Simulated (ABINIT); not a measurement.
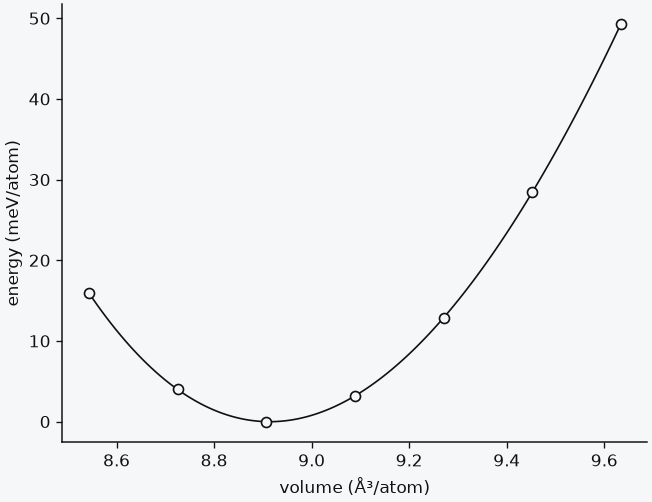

The picture above shows the energy against volume.

How it was computed, with ABINIT 10.8.3: plane-wave DFT, no spin polarisation; energies at scaled volumes of the given cell, shape and fractions fixed, counted from the fit's minimum, third-order Birch-Murnaghan fit. Level: HCTH407.

### For which of these solids was it computed?
A. HfO₂, Fm-3m (No. 225)
B. NbB₂, P6/mmm (No. 191)
C. Mg, P6_3/mmc (No. 194)

B, NbB₂: energy from −0.06 meV/atom to 49.24 meV/atom, V0 8.914 Å³/atom, B0 309 GPa. The others give: Mg, energy from 0.21 meV/atom to 21.24 meV/atom, V0 22.57 Å³/atom, B0 41.6 GPa; HfO₂, energy from 0.57 meV/atom to 57.56 meV/atom, V0 10.84 Å³/atom, B0 242 GPa.

For HfO₂, limits of the calculation: pressures at fixed basis lie under the slope of the energies.

For Mg, limits of the calculation: pressures at fixed basis lie under the slope of the energies; the cutoff is too low for a sound stress, which is left out; shape and atomic fractions are frozen while scaling, which makes layered, chain and framework solids too stiff.

For NbB₂, limits of the calculation: pressures at fixed basis lie under the slope of the energies; the cutoff is too low for a sound stress, which is left out; shape and atomic fractions are frozen while scaling, which makes layered, chain and framework solids too stiff.

Time and hardware: 3 timed runs behind this (HCTH407 equation of state; inputs of 2 to 3 atoms) took 2 to 3.3 min of wall time each, on one thread of Arm Neoverse V1 or Arm Neoverse V2. Launch command: `abinit run.abi > log 2>&1`. The hosts were shared with other jobs, which can slow a run.
